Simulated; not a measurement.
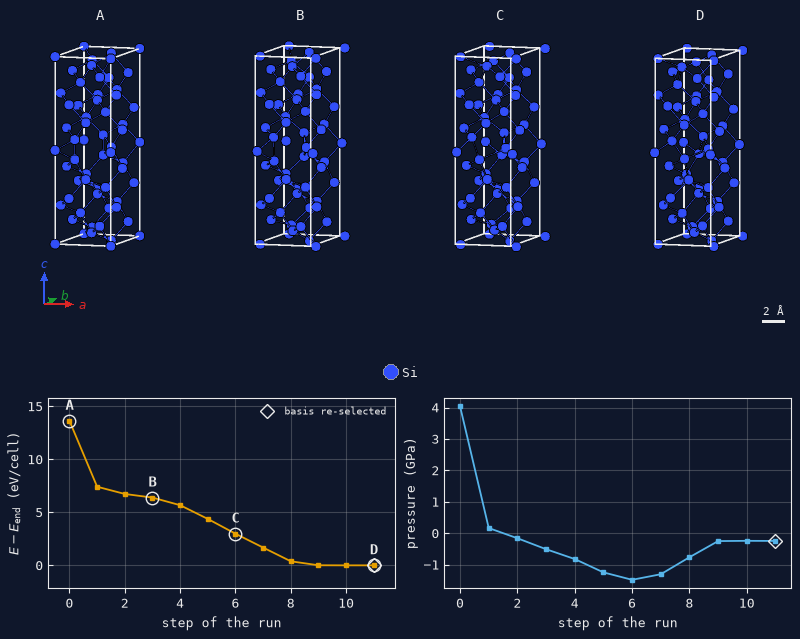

Frames of a relaxation of an interface cell of composition Si, marked on the history of the run. Style: ball-and-stick. Shown: the cell of the calculation, slightly off an axis.

Case: symmetric tilt boundary Sigma 5 (3 1 0), mirror on a plane, shift [0, 0].

All numbers below come from DFT PBE, scalar-relativistic, plane waves, PAW.

Input
```yaml
crystal:
  lattice:
    - [5.4696767048, 0.0, 0.0]
    - [0.0, 8.6483182259, 0.0]
    - [0.0, 0.0, 17.5966364519]
  atoms:
    - { symbol: Si, position: [0.75, 0.1, 0.0982951287] }
    - { symbol: Si, position: [0.75, 0.7, 0.1965902575] }
    - { symbol: Si, position: [0.5, 0.5, 0.2457378218] }
    - { symbol: Si, position: [0.25, 0.4, 0.1474426931] }
    - { symbol: Si, position: [0.25, 0.2, 0.4423280793] }
    - { symbol: Si, position: [0.0, 0.2, 0.1965902575] }
    - { symbol: Si, position: [0.0, 0.8, 0.2948853862] }
    - { symbol: Si, position: [0.25, 0.8, 0.0491475644] }
    - { symbol: Si, position: [0.25, 0.0, 0.2457378218] }
    - { symbol: Si, position: [0.25, 0.6, 0.3440329505] }
    - { symbol: Si, position: [0.0, 0.0, 0.0] }
    - { symbol: Si, position: [0.0, 0.6, 0.0982951287] }
    - { symbol: Si, position: [0.0, 0.4, 0.3931805149] }
    - { symbol: Si, position: [0.75, 0.5, 0.0] }
    - { symbol: Si, position: [0.75, 0.3, 0.2948853862] }
    - { symbol: Si, position: [0.75, 0.9, 0.3931805149] }
    - { symbol: Si, position: [0.5, 0.3, 0.0491475644] }
    - { symbol: Si, position: [0.5, 0.9, 0.1474426931] }
    - { symbol: Si, position: [0.5, 0.1, 0.3440329505] }
    - { symbol: Si, position: [0.5, 0.7, 0.4423280793] }
    - { symbol: Si, position: [0.75, 0.1, 0.8931805149] }
    - { symbol: Si, position: [0.75, 0.7, 0.7948853862] }
    - { symbol: Si, position: [0.5, 0.5, 0.7457378218] }
    - { symbol: Si, position: [0.25, 0.4, 0.8440329505] }
    - { symbol: Si, position: [0.25, 0.2, 0.5491475644] }
    - { symbol: Si, position: [0.0, 0.2, 0.7948853862] }
    - { symbol: Si, position: [0.0, 0.8, 0.6965902575] }
    - { symbol: Si, position: [0.25, 0.8, 0.9423280793] }
    - { symbol: Si, position: [0.25, 0.0, 0.7457378218] }
    - { symbol: Si, position: [0.25, 0.6, 0.6474426931] }
    - { symbol: Si, position: [0.0, 0.6, 0.8931805149] }
    - { symbol: Si, position: [0.0, 0.4, 0.5982951287] }
    - { symbol: Si, position: [0.75, 0.3, 0.6965902575] }
    - { symbol: Si, position: [0.75, 0.9, 0.5982951287] }
    - { symbol: Si, position: [0.5, 0.3, 0.9423280793] }
    - { symbol: Si, position: [0.5, 0.9, 0.8440329505] }
    - { symbol: Si, position: [0.5, 0.1, 0.6474426931] }
    - { symbol: Si, position: [0.5, 0.7, 0.5491475644] }
    - { symbol: Si, position: [0.0, 0.0, 0.5] }
    - { symbol: Si, position: [0.75, 0.5, 0.5] }
basis:
  ecutwfc: 420
kpoints:
  mp_grid: { grid: [6, 4, 2] }
hamiltonian:
  xc: pbe
scf:
  occupations: { method: gaussian, width: 0.05 }
output:
  forces: true
  stress: true
  eigenvalues: true
  populations: true
relax:
  adjacent_minimum: "off"
  f_tol: 0.02
  max_steps: 60
  cell: { fix: [a, b, alpha, beta, gamma], stress_tol: 0.1 }
```

Run as
```bash
dft run input.yaml --threads 4 --pin off --max-ram 12288MiB --backend cpu --events-out ev --progress --plain --runs-dir out
```

Question: Describe the path.

Answer: After 10 accepted moves (11 points after the start) the energy has fallen by 13.635 eV per cell of the calculation. The largest force component goes from 9.8 to 0.013 eV/Å. Pressure: 4.04 GPa at the start and −0.24 GPa at the end. At 1 point the geometry stayed and the basis and grid were re-selected for the new cell (energy shift of 0.9 meV per cell of the calculation at most each time). The largest moves relative to the cell, 1.08 Å, are those of Si5, Si20, Si28 and Si35. Si5 goes along [3 2 0]. The drawn cell changes as follows: a unchanged at 5.470 Å, b unchanged at 8.648 Å, c 17.597 → 17.437 Å (−0.9 %); the volume changes by −0.9 %. Some distances before and after: Si11–Si35 3.904 → 2.451 Å, Si11–Si28 2.427 → 3.723 Å, Si17–Si35 1.880 → 2.337 Å, Si11–Si21 2.480 → 2.367 Å. Bond angles that change, for instance: Si20–Si38–Si40 68.6° → 105.7°, Si10–Si20–Si38 136.9° → 115.7°, Si8–Si11–Si21 148.2° → 128.2°. Energy changes below include the shifts from bases selected anew. From step 0 to 3: Si atoms move most (0.57 Å), volume +0.4 %, energy −7.241 eV per cell of the calculation. From step 3 to 6: Si atoms move most (0.59 Å), volume −0.2 %, energy −3.409 eV per cell of the calculation. From step 6 to 11: Si atoms move most (0.54 Å), volume −1.1 %, energy −2.985 eV per cell of the calculation.

| step | E − E(0), meV/atom | largest force component, eV/Å | pressure, GPa | volume, Å³/atom | note |
| --- | --- | --- | --- | --- | --- |
| 0 | 0.00 | 9.8147 | 4.04 | 20.810 |  |
| 1 | -155.38 | 1.3865 | 0.17 | 21.073 |  |
| 2 | -172.48 | 0.6220 | -0.16 | 20.976 |  |
| 3 | -181.02 | 0.1628 | -0.50 | 20.888 |  |
| 4 | -198.97 | 0.7335 | -0.82 | 20.793 |  |
| 5 | -231.37 | 0.9550 | -1.24 | 20.839 |  |
| 6 | -266.25 | 1.2266 | -1.48 | 20.856 |  |
| 7 | -298.98 | 1.2030 | -1.30 | 20.778 |  |
| 8 | -331.34 | 0.6766 | -0.76 | 20.713 |  |
| 9 | -340.71 | 0.0625 | -0.25 | 20.619 |  |
| 10 | -340.91 | 0.0131 | -0.24 | 20.621 |  |
| 11 | -340.88 | 0.0132 | -0.24 | 20.621 | same geometry, new basis |

Timing: the PBE cell relaxation behind this (40 atoms in its input) needed 10 min of wall time on 4 threads of Intel Xeon 6975P-C (Granite Rapids), with a peak memory of 3.1 GiB. The host was shared, so the time is rough. The program was a development build.
